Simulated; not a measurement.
## A series of single points on ZnO

System: ZnO (P1, 4 atoms in the cell).
Method: DFT PBE, scalar-relativistic, plane waves, PAW, no spin polarisation.

The 5 runs differ only in the geometry, by a shift of atoms along one path in a fixed cell. The shift s is measured from run 3: Zn1 moves along the Cartesian direction (−1.00, 0.00, 0.00), and Zn2, O3 and O4 with it in fixed proportion. The structure derives from an entry of the Crystallography Open Database.

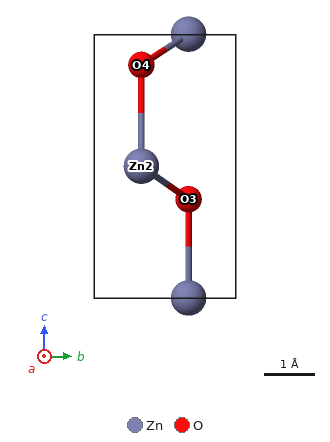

Figure 1. The structure of run 3 (ball-and-stick view of the cell of the calculation, along the a axis; atoms are numbered from 1 in the order of the input).

### Input of run 3
```yaml
crystal:
  lattice:
    - [3.2790867922, 0.0, 0.0]
    - [-1.6395433961, 2.8397724632, 0.0]
    - [0.0, 0.0, 5.2928719384]
  atoms:
    - { symbol: Zn, position: [0.294298075, 0.6666666667, 0.0017351411] }
    - { symbol: Zn, position: [0.705701925, 0.3333333333, 0.5012266207] }
    - { symbol: O, position: [0.3646662198, 0.6666666667, 0.3759524655] }
    - { symbol: O, position: [0.6353337802, 0.3333333333, 0.8852857727] }
basis:
  ecutwfc: 520.0
kpoints:
  mp_grid: { grid: [9, 9, 6] }
hamiltonian:
  xc: pbe
scf:
  occupations: { method: gaussian, width: 0.05 }
output:
  forces: true
  stress: true
  eigenvalues: true
```

Command:
```bash
dft run input.yaml --threads 1 --pin off --max-ram 2048MiB --backend cpu --events-out ev --progress --plain --runs-dir out
```

Lattice vectors (Å) and fractional positions of run 3:
```
   3.279087    0.000000    0.000000
  -1.639543    2.839772    0.000000
   0.000000    0.000000    5.292872
Zn  0.294298  0.666667  0.001735
Zn  0.705702  0.333333  0.501227
O   0.364666  0.666667  0.375952
O   0.635334  0.333333  0.885286
```

Run 4 differs from it as follows:
```diff
-    - { symbol: Zn, position: [0.294298075, 0.6666666667, 0.0017351411] }
-    - { symbol: Zn, position: [0.705701925, 0.3333333333, 0.5012266207] }
-    - { symbol: O, position: [0.3646662198, 0.6666666667, 0.3759524655] }
-    - { symbol: O, position: [0.6353337802, 0.3333333333, 0.8852857727] }
+    - { symbol: Zn, position: [0.2747804458, 0.6666666667, 0.0017351411] }
+    - { symbol: Zn, position: [0.7252195542, 0.3333333333, 0.5012266207] }
+    - { symbol: O, position: [0.3803326631, 0.6666666667, 0.3759524655] }
+    - { symbol: O, position: [0.6196673369, 0.3333333333, 0.8852857727] }
```

### Results, with one run withheld

```csv
run,shift s of Zn1 (Å),"free energy per atom, from the lowest run given (meV)",pressure (GPa),gap on the mesh (eV),force along the path (eV/Å)
1,−0.1280,0.00,0.07,0.74,0.000
2,−0.0640,2.33,−0.03,0.73,−0.293
3,0.0000,9.46,−0.32,0.72,−0.601
4,0.0640,?,?,?,?
5,0.1280,39.37,−1.29,0.71,−1.281
```

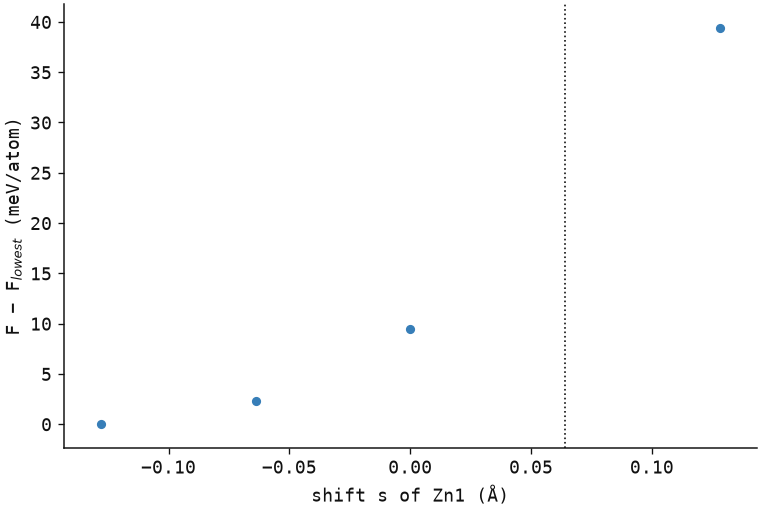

Figure 2. Free energy per atom of the runs given; the dotted line marks run 4.

Estimate the energy of run 4 from the others.

A quadratic polynomial in the coordinate, fitted to the 4 runs given, misses them by at most 0.09 meV per atom. With x = s + 0.0160, it reads F = 7.2293 + 133.75 x + 620.62 x² (meV per atom). At run 4 it gives 21.90 meV per atom, and the run itself gives 21.69. The slope of the fit gives a force −dF/ds of −0.932 eV/Å along the path (summed over the atoms that move), and the printed forces give −0.931 eV/Å. The fit has its minimum at s = −0.1238 Å.

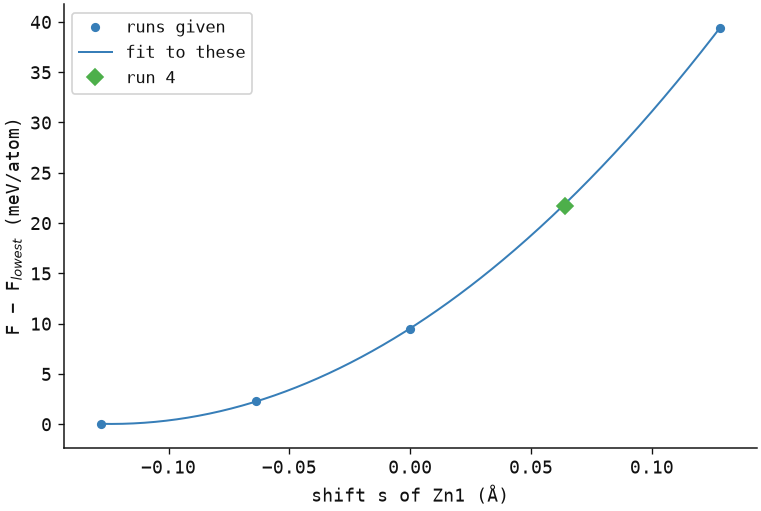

Figure 3. The fit and the withheld run.

### Output, shortened to warnings, some set-up lines, iterations and results (run 4)
```
Basis set: ecut = 520 eV, 1315 PW (Γ), exchange–correlation on 50×50×80 points (8 copies of the dense FFT grid, shifted against one another)
Symmetry: 1 space group operations
k-points: 244 of 486 (time reversal used)
Initial density: superposition of atomic densities (neutral atoms: chi_scale 0, normalization atom), corrected by the library's trained network
[...]
SCF iter   1: F=—  HF=-7773.615403 eV  |F-HF|=—  |Δ(HF+E_count)|=         —  Δρ=1.30e-3  dr2=2.36e-4  ethr=1.77e-3  ⟨swp⟩=5.9  Hψ=24389  notcnv=0
SCF iter   2: F=—  HF=-7773.616487 eV  |F-HF|=—  |Δ(HF+E_count)|=   1.08e-3  Δρ=8.68e-4  dr2=1.79e-4  ethr=6.56e-7  ⟨swp⟩=2.8  Hψ=13657  notcnv=0
SCF iter   3: F=—  HF=-7773.616577 eV  |F-HF|=—  |Δ(HF+E_count)|=   9.01e-5  Δρ=5.31e-4  dr2=9.14e-5  ethr=4.97e-7  ⟨swp⟩=2.1  Hψ=9435  notcnv=0
SCF iter   4: F=—  HF=-7773.616536 eV  |F-HF|=—  |Δ(HF+E_count)|=   4.13e-5  Δρ=1.02e-4  dr2=3.43e-6  ethr=2.54e-7  ⟨swp⟩=2.0  Hψ=9272  notcnv=0
SCF iter   5: F=—  HF=-7773.616539 eV  |F-HF|=—  |Δ(HF+E_count)|=   3.24e-6  Δρ=1.03e-4  dr2=3.56e-6  ethr=9.52e-9  ⟨swp⟩=2.0  Hψ=9760  notcnv=0
SCF iter   6: F=—  HF=-7773.616538 eV  |F-HF|=—  |Δ(HF+E_count)|=   1.03e-6  Δρ=4.02e-5  dr2=5.75e-7  ethr=9.52e-9  ⟨swp⟩=2.2  Hψ=9142  notcnv=0
SCF iter   7: F=-7773.616538 eV  HF=-7773.616538 eV  |F-HF|=2.09e-9  |Δ(HF+E_count)|=   6.49e-8  Δρ=6.83e-6  dr2=1.97e-8  ethr=2.78e-10  ⟨swp⟩=3.1  Hψ=24337  notcnv=0
SCF 1 converged in 7 iterations: F = -7773.616538 eV  dr2 = 1.97e-8
SCF converged after 7 iterations
Free energy (F): -7773.616538 eV
Harris-Foulkes:  -7773.616538 eV  (|F-HF|=2.09e-9)
Internal energy: -7773.616538 eV  (E = F + TS)
E sigma→0 (E₀):  -7773.616538 eV
Fermi energy:    7.055408 eV
--- Per-component energies (eV) ---
  E_band       = 50.404707
  E_kinetic    = 609.073045
  E_local      = -4045.992828  (includes V_loc(G=0)·N_el)
  E_nonlocal   = 1336.326111
  E_hartree    = 1660.445868
  E_xc         = -419.066945
  E_vxc        = -288.646975  (∫ρ·V_xc dr)
  E_paw        = -3981.305632  (= ΣΔE_a)
  E_vpaw       = -881.250308  (= ΣTr[D̂ρ^β])
  E_aug_tail   = 0.001623  (compensation charges beyond the density's cutoff)
  E_ewald      = -2933.097780
  E_smearing   = -0.000000  (= −TS)
  E_closure    = 0.000000  (closes the sum)
  Σ components = -7773.616538   (vs F -7773.616538, Δ=0.00e0)
--- Forces (eV/Å), atoms counted from 1 ---
  atom   1  Zn     0.38097529     0.04466223     0.05055000
  atom   2  Zn    -0.40728281    -0.04500019     0.15923782
  atom   3  O     -0.07596298     0.04478421     0.24046460
  atom   4  O      0.10227626    -0.04444598    -0.45027148
  max |Σ_I F_I| component: 1.90e-5 eV/Å
--- Stress (GPa, compression-positive) ---
       -0.881509       0.423442       0.266572
        0.423442      -0.187751       0.015616
        0.266572       0.015616      -1.195842
  P = ⅓ Tr σ = -0.7550 GPa (-7.550 kbar)
```

Timing: 5 timed runs behind this (PBE single point; inputs of 4 atoms) took 4.3 to 16 s of wall time each (median 16 s), on one thread of Intel Xeon 6975P-C (Granite Rapids). The hosts were shared with other jobs. The program was a development build.
